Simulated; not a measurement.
```
Ti N
1.0
     4.24685    0.00000    0.00000
     0.00000    4.24685    0.00000
     0.00000    0.00000    4.24685
Ti N
4 4
Direct
  0.00000 0.00000 0.00000
  0.50000 0.50000 0.00000
  0.50000 0.00000 0.50000
  0.00000 0.50000 0.50000
  0.50000 0.00000 0.00000
  0.00000 0.50000 0.00000
  0.00000 0.00000 0.50000
  0.50000 0.50000 0.50000
```

Space group Fm-3m; computed without spin polarisation.

These are results of an electronic-structure code, DFT PBE, scalar-relativistic, plane waves, PAW, not measurements.

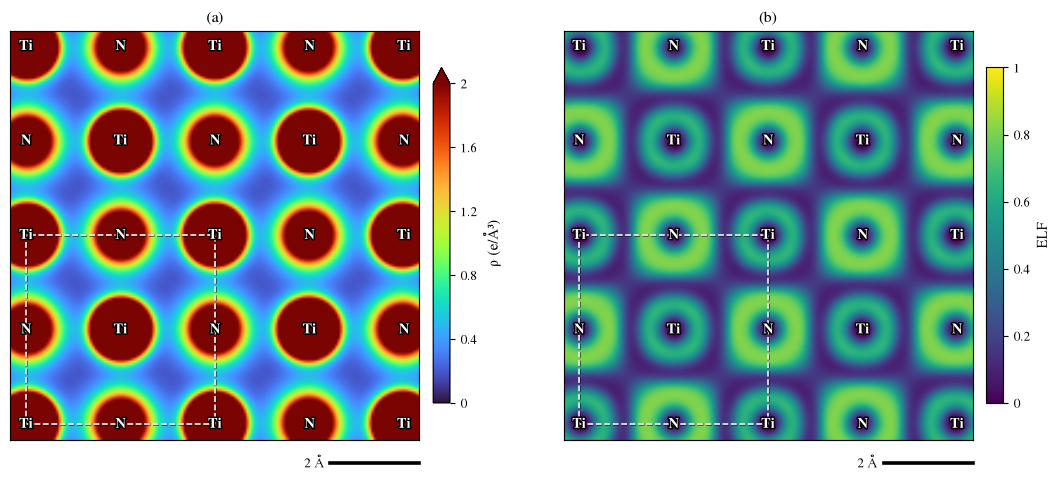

TiN. (a) valence charge density (pseudo); (b) electron localisation function on the (010) plane of the conventional cell.

In a PAW calculation such maps are meaningful between the atoms, not at the nuclei.

**Read the bonding off the picture.**

Atoms in the plane: Ti and N. Ti–N (2.12 Å): ρ is about 0.5 e/Å³ halfway; the ELF peaks at about 0.80 in the valence shell of N, 0.7 Å from its nucleus, and is about 0.20 at the midpoint: no shared electron pair shows on this line. Between the atoms the lowest density in this plane is 0.19 e/Å³. The features right at Ti lie inside the PAW spheres, where the map follows smoothed inner orbitals and isn't to be read closely.

**Does the calculation make it a metal, or give it a gap?**

It has no gap at the Fermi level in this calculation; for some compounds with open d or f shells that is a failure of the functional, or of the magnetic order tried, and not a property.

Timing: the PBE single point behind this (2 atoms in its input) took 8.8 s on one thread of Arm Neoverse V2, with a peak memory of 0.41 GiB. Launch command: `dft run input.yaml --threads 1 --pin off --max-ram 2560MiB --backend cpu --events-out ev --progress --plain --runs-dir out`. The host was shared with other jobs. The program was a development build.
